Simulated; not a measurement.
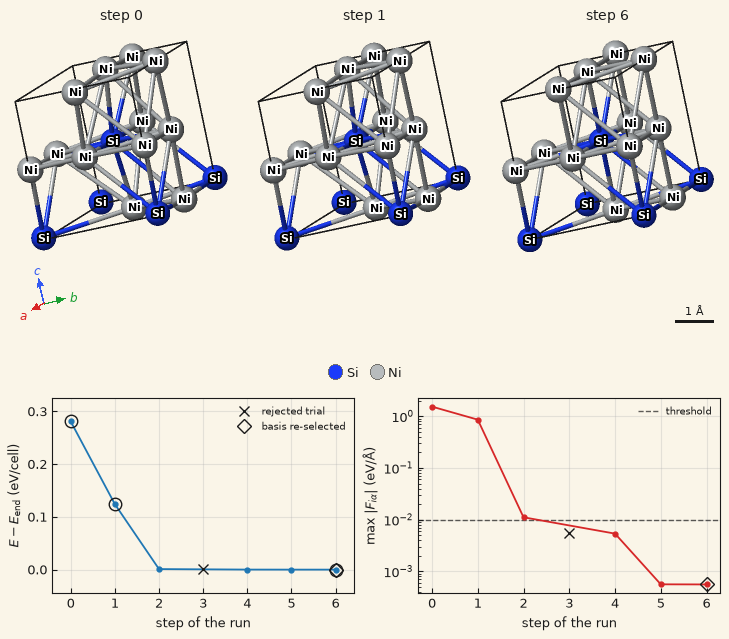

Frames of a relaxation of solid SiNi₃ (set up in P1), marked on the history of the run. Style: ball-and-stick. Shown: the cell of the calculation, reduced to other axes, slightly off an axis. Lengths and directions refer to the drawn axes.

Case: all atoms moved at random, sigma 0.05 Å for each component; relaxed back.

Theory: DFT PBE, scalar-relativistic, plane waves, PAW. (plane-wave cutoff 420 eV; k-point mesh 8 × 8 × 8; occupations gaussian; smearing width 0.15 eV; no spin polarisation; cell and atoms relaxed; force threshold 0.01 eV/Å; at most 80 steps)

**What happens along the run?**

The atom that moves furthest is a Ni atom (0.13 Å roughly along [2 −3 0]). By element the largest moves are Ni 0.13 Å, Si 0.07 Å. The cell doesn't change. Some distances before and after: Ni–Ni 2.608 → 2.479 Å, Ni–Ni 2.354 → 2.479 Å, Ni–Si 2.597 → 2.480 Å, Ni–Si 2.362 → 2.479 Å. The space group (tolerance 0.01 Å) goes from P1 (No. 1) to Pm-3m (No. 221). Over 4 accepted moves (6 points after the start) the energy falls by 0.281 eV per cell of the calculation. Largest force component: 1.5 eV/Å at the start, 0.00056 eV/Å at the end. Pressure: 1.96 GPa at the start and 0.00 GPa at the end. The line search rejected the trial step at point 3 of the run, counted from 0. The SCF was repeated once at an unchanged geometry on a basis and grid sized afresh for the cell, which shifted the energy by less than 0.05 meV per cell of the calculation at most. The run took 9.7 min on 2 threads of Arm Neoverse V2 (shared host), peak memory 1.3 GiB. Energy changes below include the shifts from bases selected anew. From step 0 to 1: a Ni atom moves most (0.04 Å), volume −0.1 %, energy −0.157 eV per cell of the calculation. From step 1 to 6: a Ni atom moves most (0.11 Å), volume +0.1 %, energy −0.124 eV per cell of the calculation.
